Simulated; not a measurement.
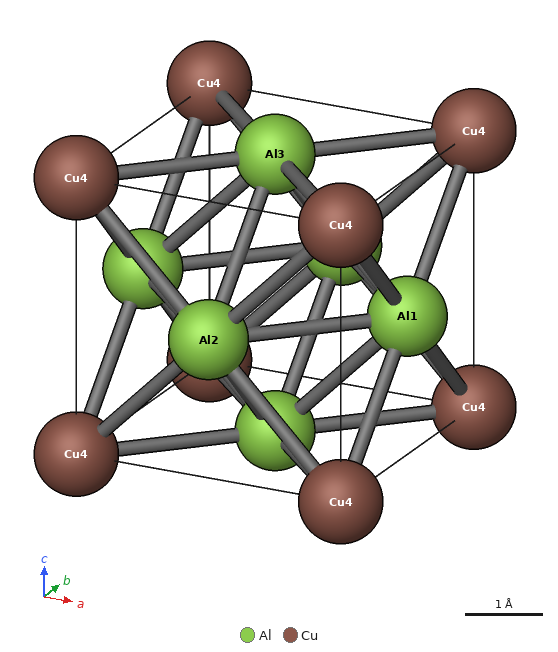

Reference structure: crystalline Al3Cu (set up in Pm-3m). The picture is a ball-and-stick view of the cell of the calculation, seen from a free direction.

Theory: DFT r2SCAN, scalar-relativistic, plane waves, PAW. (plane-wave cutoff 500 eV; k-point mesh 12 × 12 × 12; occupations gaussian; smearing width 0.1 eV; no spin polarisation)

Now this is done to it. All lengths are scaled by +2.0 % (volume +6.0 %), the atoms keeping their fractional coordinates. No relaxation follows.

The input:
```yaml
crystal:
  lattice:
    - [3.9653973066, 0.0, 0.0]
    - [0.0, 3.9653973066, 0.0]
    - [0.0, 0.0, 3.9653973066]
  atoms:
    - { symbol: Al, position: [0.0, 0.5, 0.5] }
    - { symbol: Al, position: [0.5, 0.0, 0.5] }
    - { symbol: Al, position: [0.5, 0.5, 0.0] }
    - { symbol: Cu, position: [0.0, 0.0, 0.0] }
basis:
  ecutwfc: 500
kpoints:
  mp_grid: { grid: [12, 12, 12] }
hamiltonian:
  xc: r2scan
scf:
  occupations: { method: gaussian, width: 0.1 }
output:
  forces: true
  stress: true
  eigenvalues: true
```

Launched with:
```bash
dft run input.yaml --threads 1 --pin off --max-ram 2560MiB --backend cpu --events-out ev --progress --plain --runs-dir out
```

Predict the response.

The energy rises by 15.8 meV per atom. The pressure goes from 0.0 to −5.4 GPa. All forces vanish by symmetry. Near-neighbour distances before and after: Al–Cu 2.750 → 2.804 Å, Al–Al 2.750 → 2.804 Å. The space group stays Pm-3m (No. 221).

The changed structure in the same view:

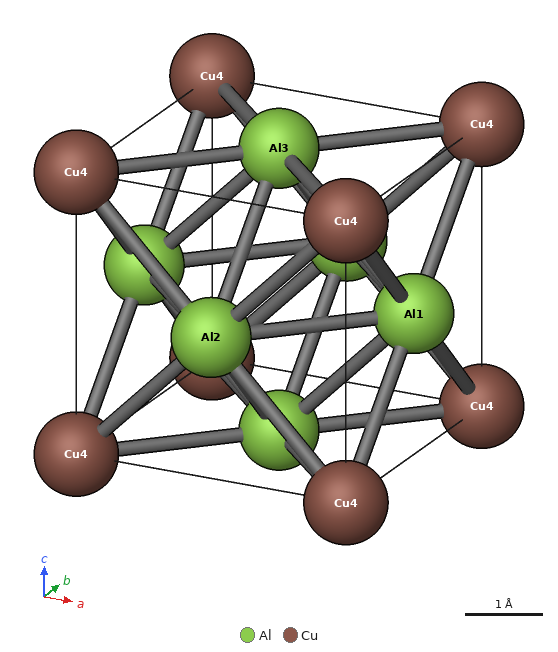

Wall times with 4 atoms in the input: r2SCAN single point, 25 s; r2SCAN cell relaxation, 1.9 min. They ran on one thread of AMD EPYC 7571. The times give a sense of scale, and aren't a controlled comparison. The hosts were shared, and the program was a development build.
